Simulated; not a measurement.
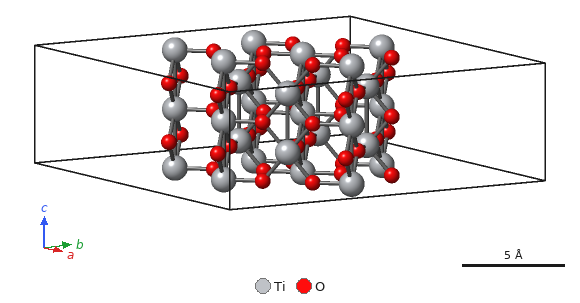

This is the input geometry for a relaxation of a wire of composition TiO2. The picture is a ball-and-stick view of the 2 repeat of the cell, with the vacuum cut short (origin shifted), seen from a free direction.

Case: wire along [0 0 1], 30 atoms a period.

All numbers below come from DFT PBEsol, scalar-relativistic, plane waves, PAW.

Input file:
```yaml
crystal:
  lattice:
    - [20.0, 0.0, 0.0]
    - [0.0, 20.3, 0.0]
    - [0.0, 0.0, 2.9392264225]
  atoms:
    - { symbol: Ti, position: [0.2704565587, 0.2738488263, 0.0] }
    - { symbol: Ti, position: [0.2704565587, 0.5, 0.0] }
    - { symbol: Ti, position: [0.5, 0.2738488263, 0.0] }
    - { symbol: Ti, position: [0.5, 0.5, 0.0] }
    - { symbol: Ti, position: [0.5, 0.7261511737, 0.0] }
    - { symbol: Ti, position: [0.7295434413, 0.5, 0.0] }
    - { symbol: Ti, position: [0.3852282794, 0.3869244132, 0.5] }
    - { symbol: Ti, position: [0.3852282794, 0.6130755868, 0.5] }
    - { symbol: Ti, position: [0.6147717206, 0.3869244132, 0.5] }
    - { symbol: Ti, position: [0.6147717206, 0.6130755868, 0.5] }
    - { symbol: O, position: [0.340331899, 0.3426915261, 0.0] }
    - { symbol: O, position: [0.340331899, 0.5688426998, 0.0] }
    - { symbol: O, position: [0.5698753403, 0.3426915261, 0.0] }
    - { symbol: O, position: [0.5698753403, 0.5688426998, 0.0] }
    - { symbol: O, position: [0.3153529391, 0.2296159393, 0.5] }
    - { symbol: O, position: [0.3153529391, 0.455767113, 0.5] }
    - { symbol: O, position: [0.5448963803, 0.2296159393, 0.5] }
    - { symbol: O, position: [0.5448963803, 0.455767113, 0.5] }
    - { symbol: O, position: [0.5448963803, 0.6819182866, 0.5] }
    - { symbol: O, position: [0.7744398216, 0.455767113, 0.5] }
    - { symbol: O, position: [0.4301246597, 0.4311573002, 0.0] }
    - { symbol: O, position: [0.4301246597, 0.6573084739, 0.0] }
    - { symbol: O, position: [0.659668101, 0.4311573002, 0.0] }
    - { symbol: O, position: [0.659668101, 0.6573084739, 0.0] }
    - { symbol: O, position: [0.2255601784, 0.3180817134, 0.5] }
    - { symbol: O, position: [0.2255601784, 0.544232887, 0.5] }
    - { symbol: O, position: [0.4551036197, 0.3180817134, 0.5] }
    - { symbol: O, position: [0.4551036197, 0.544232887, 0.5] }
    - { symbol: O, position: [0.4551036197, 0.7703840607, 0.5] }
    - { symbol: O, position: [0.6846470609, 0.544232887, 0.5] }
basis:
  ecutwfc: 420
kpoints:
  mp_grid: { grid: [1, 1, 11] }
hamiltonian:
  xc: pbesol
scf:
  occupations: { method: gaussian, width: 0.05 }
output:
  forces: true
  stress: true
  eigenvalues: true
  populations: true
  write_density: true
  write_potential: true
  elf: true
  volumetric_format: npy
relax:
  adjacent_minimum: "off"
  f_tol: 0.02
  max_steps: 45
  cell: { fix: [a, b, alpha, beta, gamma], stress_tol: 0.03 }
```

Launched with:
```bash
dft run input.yaml --threads 4 --pin off --max-ram 11264MiB --backend cpu --events-out ev --progress --plain --runs-dir out
```

What does the optimiser find from here?

The largest moves relative to the layer's centre, 0.43 Å, are those of O17 and O26. By element the largest moves are O 0.43 Å, Ti 0.18 Å. Along the periodic axis the drawn cell goes c 5.878 → 5.754 Å (−2.1 %). Among the contacts that change: Ti8–O28 1.976 → 1.772 Å, Ti4–O14 1.976 → 1.784 Å, Ti10–O14 1.942 → 2.109 Å, Ti10–O24 1.942 → 1.806 Å. Bond angles that change, for instance: Ti10–O14–Ti10 98.3° → 86.0°, Ti4–O28–Ti4 98.3° → 90.8°, Ti10–O24–Ti10 98.3° → 105.6°. The energy falls by 4.323 eV per cell of the calculation in 7 accepted moves (10 points after the start). The largest force component goes from 3 to 0.01 eV/Å. The line search rejected the trial step at point 6 of the run, counted from 0. The SCF was repeated twice at an unchanged geometry on a basis and grid sized afresh for the cell, which shifted the energy by 25.7 meV per cell of the calculation at most. The run took 14 min on 4 threads of Arm Neoverse V2 (shared host), peak memory 3.6 GiB.

History of the run:

| step | E − E(0), meV/atom | largest force component, eV/Å | note |
| --- | --- | --- | --- |
| 0 | 0.00 | 2.9885 |  |
| 1 | -88.96 | 2.1431 |  |
| 2 | -134.98 | 1.3858 |  |
| 3 | -137.94 | 0.8083 |  |
| 4 | -144.59 | 0.2537 |  |
| 5 | -144.86 | 0.1378 |  |
| 6 | -144.89 | 0.1294 | rejected |
| 7 | -144.96 | 0.0185 |  |
| 8 | -144.10 | 0.0187 | same geometry, new basis |
| 9 | -144.15 | 0.0101 |  |
| 10 | -144.12 | 0.0101 | same geometry, new basis |

The end point in the same view:

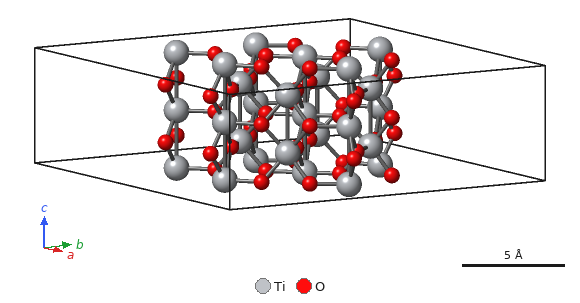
